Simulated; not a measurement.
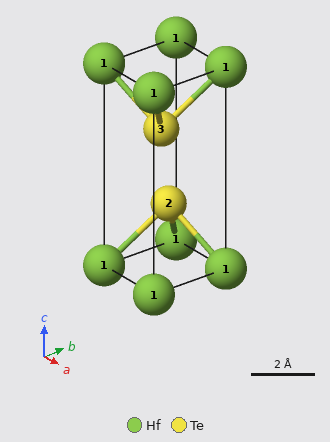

Figure 1. The input geometry (ball-and-stick view of the cell of the calculation, seen slightly off an axis; atoms are numbered from 1 in the order of the input). An atom can appear more than once, as a periodic image. Near neighbours in the periodic cell (some may lie outside the picture): Hf has 6 Te at 2.90 Å; Te has 3 Hf at 2.90 Å.

Run report: HfTe2, single-point calculation

System: HfTe2 (P-3m1, 3 atoms in the cell).
Method: DFT PBEsol, scalar-relativistic, plane waves, PAW, PAW set soft_1, no spin polarisation.

The structure derives from a Materials Project entry. Figures and captions count atoms from 1; the log counts them from 0 in places.

Input file:
```yaml
crystal:
  lattice:
    - [3.9245700552, 0.0, 0.0]
    - [-1.9622850276, 3.3987773667, 0.0]
    - [0.0, 0.0, 6.7051793629]
  atoms:
    - { symbol: Hf, position: [0.0, 0.0, 0.0] }
    - { symbol: Te, position: [0.3333333333, 0.6666666667, 0.2692647895] }
    - { symbol: Te, position: [0.6666666667, 0.3333333333, 0.7307352105] }
basis:
  ecutwfc: 420
kpoints:
  mp_grid: { grid: [12, 12, 6] }
hamiltonian:
  xc: pbesol
  pseudopotentials: { kind: paw, paw: { folder: soft_1 } }
scf:
  occupations: { method: gaussian, width: 0.15 }
output:
  forces: true
  stress: true
  eigenvalues: true
  write_density: true
  write_potential: true
  elf: true
  volumetric_format: npy
```

Launch command:
```bash
dft run input.yaml --threads 2 --pin off --max-ram 4096MiB --backend cpu --events-out ev --progress --plain --runs-dir out
```

What the program printed:
```
Warning: [file] the record states the generating functional pbe (its physics header spells it `PBE`), which answers neither for hamiltonian.xc's functional nor for the pbesol family's — results may be inconsistent (PPs are generated against a specific XC)
Warning: [file] the record states the generating functional pbe (its physics header spells it `PBE`), which answers neither for hamiltonian.xc's functional nor for the pbesol family's — results may be inconsistent (PPs are generated against a specific XC)
Engine: dft, aarch64-unknown-linux-gnu
Pseudopotentials: kind: paw
Pseudopotential: Hf, paw, valence charge 26, recommended cutoff 420 eV (normal), [file]
Pseudopotential: Te, paw, valence charge 16, recommended cutoff 420 eV (normal), [file]
Functional definition: PBEsol
  exchange = pbesol_x
  correlation = pbesol_c
Crystal: 3 atoms, lattice volume = 89.439 Å³
Basis set: ecut = 420 eV, 1775 PW (Γ), exchange–correlation on 54×54×90 points (8 copies of the dense FFT grid, shifted against one another)
Bands: 35, of which v1, the nominal top of the filled ones, is band 29 counted from 1 (28 counted from 0)
Symmetry: 12 space group operations
Space group: P-3m1 (ITA 164), of the structure as read, at distance tolerance 4.5e-5 Å
k-points: 100 of 864
Non-local potential: Hf, projectors of the file, l = 0: 3, l = 1: 2, l = 2: 2, l = 3: 3
Non-local potential: Te, projectors of the file, l = 0: 2, l = 1: 2, l = 2: 2, l = 3: 1
PAW form: soft (Blöchl's): semilocal exchange-correlation on the pseudo side does not see the compensation charge
PAW frozen core: Hf, regenerated for the run's functional, and the local potential with it (the file was generated under x = pbe(κ = 0.804, μ = 0.2195149727645171), c = pbe(β = 0.06672455060314922))
PAW frozen core: Te, regenerated for the run's functional, and the local potential with it (the file was generated under x = pbe(κ = 0.804, μ = 0.2195149727645171), c = pbe(β = 0.06672455060314922))
PAW one-centre angular grid: Hf, 590 points (default); XC on 64 Gauss nodes
PAW one-centre angular grid: Te, 590 points (default); XC on 64 Gauss nodes
Initial density: superposition of atomic densities (chi_scale 0.1, normalization cell, long waves kept (reshape's long-wave potential 0.09 eV rms))
Initial wavefunctions: pseudopotential atomic-orbital guess
Functional: x = pbesol(κ = 0.804, μ = 0.12345679012345678), c = pbesol(β = 0.046)
SCF iter   1: F=—  HF=-29409.347734 eV  |F-HF|=—  |Δ(HF+E_count)|=         —  Δρ=9.65e-2  dr2=3.83e1  ethr=3.10e-3  ⟨swp⟩=6.1  Hψ=13657  notcnv=0
preconditioner: auto → LDOS  [metal: Δε(μ)=0.013 eV  Ē_g=12.811 eV  σ=0.150 eV  W_gap=0.05  n_scr=22 (ndim 8)  ℏωp=21.5 eV  f_vac=0.019  D(μ)=2.21/eV (n_scr^D=22)  β→1.0]
SCF iter   2: F=—  HF=-29405.533216 eV  |F-HF|=—  |Δ(HF+E_count)|=    3.81e0  Δρ=5.10e-2  dr2=5.81e0  ethr=3.10e-3  ⟨swp⟩=4.8  Hψ=8983  notcnv=0  defer=103
preconditioner: auto → Kerker (q_TF=auto, 2.538 Å⁻¹)  [metal: Δε(μ)=0.103 eV  Ē_g=10.733 eV  σ=0.150 eV  W_gap=0.34  n_scr=22 (ndim 8)  ℏωp=21.5 eV  f_vac=0.037  D(μ)=0.16/eV (n_scr^D=0)  β→0.5]
SCF iter   3: F=—  HF=-29404.449612 eV  |F-HF|=—  |Δ(HF+E_count)|=    1.08e0  Δρ=1.23e-2  dr2=1.75e-1  ethr=3.10e-3  ⟨swp⟩=3.6  Hψ=7804  notcnv=0  defer=103
SCF iter   4: F=—  HF=-29404.432037 eV  |F-HF|=—  |Δ(HF+E_count)|=   1.76e-2  Δρ=6.06e-3  dr2=4.08e-2  ethr=3.01e-4  ⟨swp⟩=2.2  Hψ=5325  notcnv=0  defer=104
SCF iter   5: F=—  HF=-29404.425737 eV  |F-HF|=—  |Δ(HF+E_count)|=   6.30e-3  Δρ=2.44e-3  dr2=2.43e-2  ethr=7.03e-5  ⟨swp⟩=2.1  Hψ=5221  notcnv=0  defer=105
SCF iter   6: F=—  HF=-29404.420853 eV  |F-HF|=—  |Δ(HF+E_count)|=   4.88e-3  Δρ=8.58e-4  dr2=2.44e-3  ethr=4.18e-5  ⟨swp⟩=2.0  Hψ=4881  notcnv=0  defer=105
SCF iter   7: F=—  HF=-29404.420626 eV  |F-HF|=—  |Δ(HF+E_count)|=   2.27e-4  Δρ=3.33e-4  dr2=2.59e-4  ethr=4.21e-6  ⟨swp⟩=2.0  Hψ=4073  notcnv=0  defer=105
SCF iter   8: F=—  HF=-29404.420627 eV  |F-HF|=—  |Δ(HF+E_count)|=   1.10e-6  Δρ=1.39e-4  dr2=5.48e-5  ethr=4.47e-7  ⟨swp⟩=2.1  Hψ=4943  notcnv=0  defer=105
SCF iter   9: F=—  HF=-29404.420625 eV  |F-HF|=—  |Δ(HF+E_count)|=   2.04e-6  Δρ=4.66e-5  dr2=2.67e-6  ethr=9.45e-8  ⟨swp⟩=3.0  Hψ=6513  notcnv=0  defer=108
SCF iter  10: F=—  HF=-29404.420626 eV  |F-HF|=—  |Δ(HF+E_count)|=   7.32e-7  Δρ=1.68e-5  dr2=7.30e-7  ethr=4.60e-9  ⟨swp⟩=2.0  Hψ=6288  notcnv=0  defer=108
SCF iter  11: F=-29404.420626 eV  HF=-29404.420626 eV  |F-HF|=2.26e-8  |Δ(HF+E_count)|=   1.50e-7  Δρ=5.71e-6  dr2=6.61e-8  ethr=1.72e-10  ⟨swp⟩=15.7  Hψ=28496  notcnv=0
SCF 1 converged in 11 iterations: F = -29404.420626 eV  dr2 = 6.61e-8
  greatest PAW one-centre occupation: 0.998 electrons in one spin orbital (limit 2), on the Hf atom at site 0 (counted from 0), in its partial waves of l = 3
```

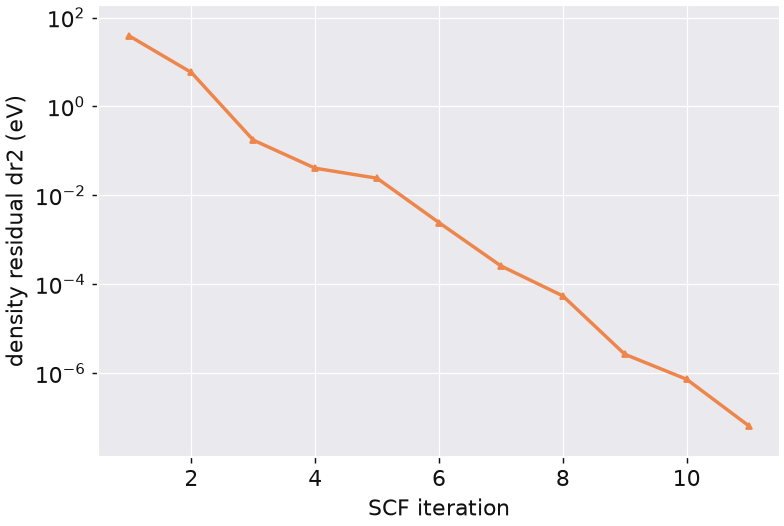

Figure 2. Convergence of the self-consistent field: density residual dr2 against the SCF iteration. The residual falls at every step.

```
SCF converged after 11 iterations
Free energy (F): -29404.420626 eV
Harris-Foulkes:  -29404.420626 eV  (|F-HF|=2.26e-8)
Internal energy: -29404.411227 eV  (E = F + TS)
E sigma→0 (E₀):  -29404.415926 eV
Entropy (-TS):   -0.009399 eV (-3.133 meV/atom)
Fermi energy:    10.874555 eV
--- Per-component energies (eV) ---
  E_band       = -665.071156
  E_kinetic    = 750.200728
  E_local      = -11703.406812  (includes V_loc(G=0)·N_el)
  E_nonlocal   = 204.023121
  E_hartree    = 5698.271706
  E_xc         = -505.981142
  E_vxc        = -456.404764  (∫ρ·V_xc dr)
  E_paw        = -16764.702243  (= ΣΔE_a)
  E_vpaw       = -856.019950  (= ΣTr[D̂ρ^β])
  E_aug_tail   = 0.000263  (compensation charges beyond the density's cutoff)
  E_ewald      = -7084.817527
  E_core_change = 2.000679  (= ΣΔE_core)
  E_smearing   = -0.009399  (= −TS)
  E_closure    = -0.000000  (closes the sum)
  Σ components = -29404.420626   (vs F -29404.420626, Δ=0.00e0)
--- Forces (eV/Å), atoms counted from 1 ---
  atom   1  Hf     0.00000000    -0.00000000     0.00000000
  atom   2  Te     0.00000000    -0.00000000    -0.36982143
  atom   3  Te    -0.00000000     0.00000000     0.36982143
  max |Σ_I F_I| component: 4.63e-18 eV/Å
--- Stress (GPa, compression-positive) ---
       -2.256376       0.000000       0.000000
        0.000000      -2.256376       0.000000
        0.000000      -0.000000      -2.670540
  P = ⅓ Tr σ = -2.3944 GPa (-23.944 kbar)
--- Band table (eV; the first three rows and the last of 100) ---
  k-point 0: bands = ["-51.9542", "-25.5057", "-25.5057", "-25.5052", "-25.5052", "-25.4902", "-25.4902", "-25.4897", "-25.4897", "-25.4881", "-25.4868", "-20.5300", "-20.5295", "-20.5295", "-1.9297", "-1.9060", "-1.9022", "-1.8904", "-1.8904", "-1.8848", "-1.8848", "-1.4171", "0.0874", "5.4609", "8.9059", "8.9059", "11.0441", "11.4102", "11.4102", "11.5609", "11.8660", "11.8660", "14.6048", "14.6048", "15.1530"]
  k-point 1: bands = ["-51.9542", "-25.5070", "-25.5070", "-25.5039", "-25.5039", "-25.4903", "-25.4903", "-25.4896", "-25.4896", "-25.4880", "-25.4869", "-20.5301", "-20.5295", "-20.5295", "-1.9302", "-1.9060", "-1.9028", "-1.8904", "-1.8904", "-1.8848", "-1.8848", "-1.3473", "-0.0462", "5.7320", "8.9265", "8.9265", "10.1957", "11.3296", "11.3296", "11.8593", "11.8593", "11.9624", "14.7487", "14.7487", "15.3381"]
  k-point 2: bands = ["-51.9542", "-25.5080", "-25.5080", "-25.5028", "-25.5028", "-25.4904", "-25.4904", "-25.4895", "-25.4895", "-25.4878", "-25.4871", "-20.5301", "-20.5295", "-20.5295", "-1.9310", "-1.9060", "-1.9038", "-1.8904", "-1.8904", "-1.8848", "-1.8848", "-1.1552", "-0.3566", "6.4373", "8.9700", "8.9700", "8.9880", "11.1774", "11.1774", "11.8449", "11.8449", "12.1803", "15.0498", "15.0498", "15.5563"]
  k-point 99: bands = ["-51.9522", "-25.5093", "-25.5050", "-25.5050", "-25.5012", "-25.4892", "-25.4892", "-25.4890", "-25.4882", "-25.4839", "-25.4839", "-20.5834", "-20.5834", "-20.5044", "-1.9174", "-1.9172", "-1.8935", "-1.8935", "-1.8912", "-1.8912", "-1.8841", "0.3660", "0.3660", "6.8205", "6.9094", "6.9094", "7.7995", "8.9034", "8.9034", "12.5472", "12.5472", "12.5660", "15.4138", "15.4138", "16.9151"]
```

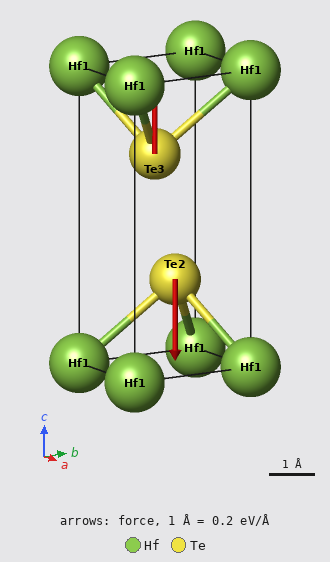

Figure 3. Forces on the atoms as red arrows (ball-and-stick view of the cell of the calculation, seen slightly off an axis; atoms are numbered from 1 in the order of the input). The largest act on Te2, Te3 (0.37 eV/Å). The geometry is not a stationary point of this energy.

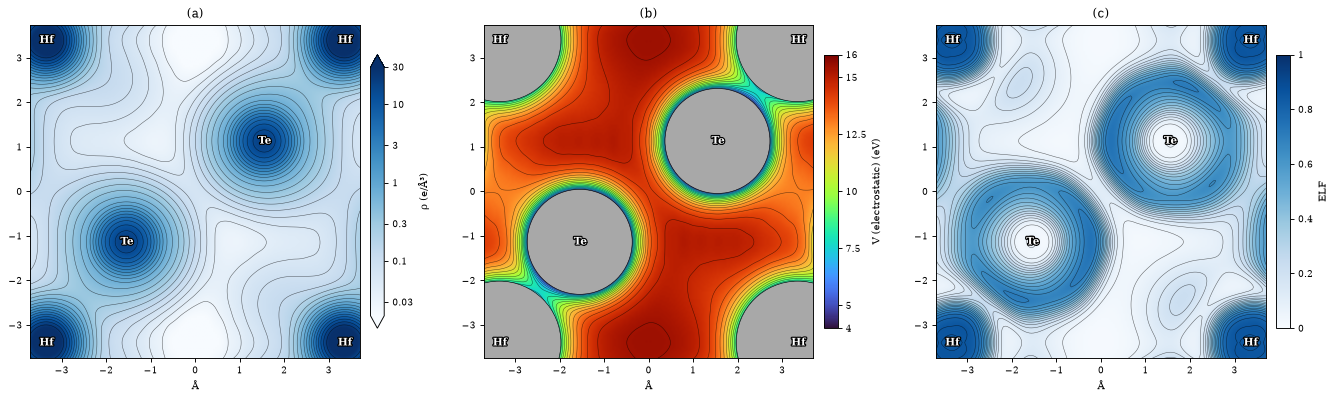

Figure 4. (a) valence electron density; (b) electrostatic potential (local pseudopotential plus Hartree) felt by an electron; (c) ELF on the (110) plane of the conventional cell. Grey discs, where drawn, cover atomic cores. Hf–Te (2.90 Å): the density is about 0.35 e/Å³ at the midpoint; the ELF is about 0.55 at the midpoint (a polar contact without a shared pair, in a metal). Away from the nuclei the density in this plane falls to 0.01 e/Å³ at its lowest. The strong features right at Hf lie inside the PAW spheres (semicore, d or f shells) and say nothing about bonding. Outside the cores the potential energy rises away from the atoms and is highest about 2.7 Å from the nearest atoms; outside the discs it spans about 11 eV, and its zero is arbitrary. Core electrons are frozen (PAW), so the fields are smoothed inside the atomic spheres.

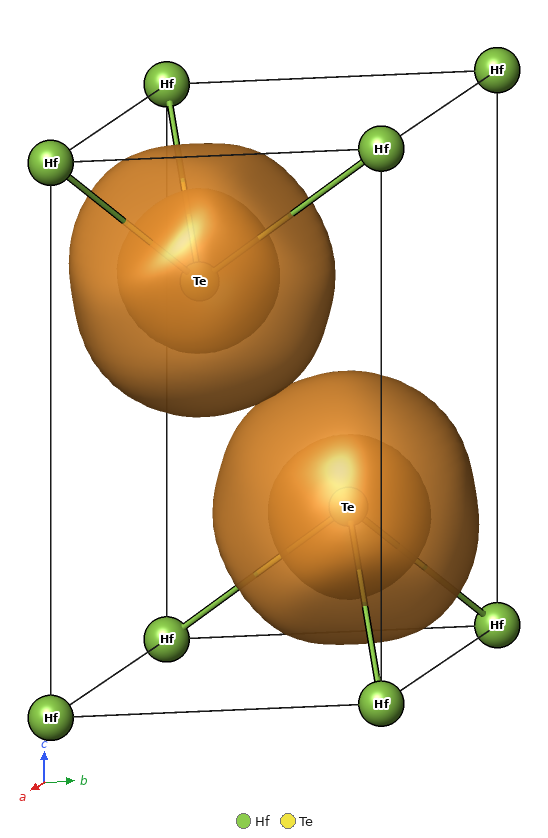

Figure 5. Isosurface of the ELF at 0.5 (orange), seen slightly off an axis. Only the valence region is drawn (cores and ρ < 0.01 e/Å³ removed). Sticks mark near contacts. The outline is the cell set on symmetry axes. Along the contacts the grid gives the following. Hf–Te (2.90 Å): the ELF is about 0.55 at the midpoint; no shared pair; the contact is polar.

Summary:

- outcome: converged
- space group (tolerance 0.01 Å): P-3m1 (164)
- electrons treated: 58
- free energy: −29404.4206 eV
- Fermi energy: 10.875 eV
- gap on the k-point mesh: none (metallic)
- pressure: −2.39 GPa
- largest force (length of the vector): 0.370 eV/Å
- hardware: 2 threads of Arm Neoverse V1, 24 GiB of memory available, shared host
- wall time: 15 s (CPU time 29 s)
- peak memory: 0.5 GiB

Remarks:

Warnings of the run: the PAW datasets were made with another functional. Spin–orbit coupling is left out, which matters for Hf.
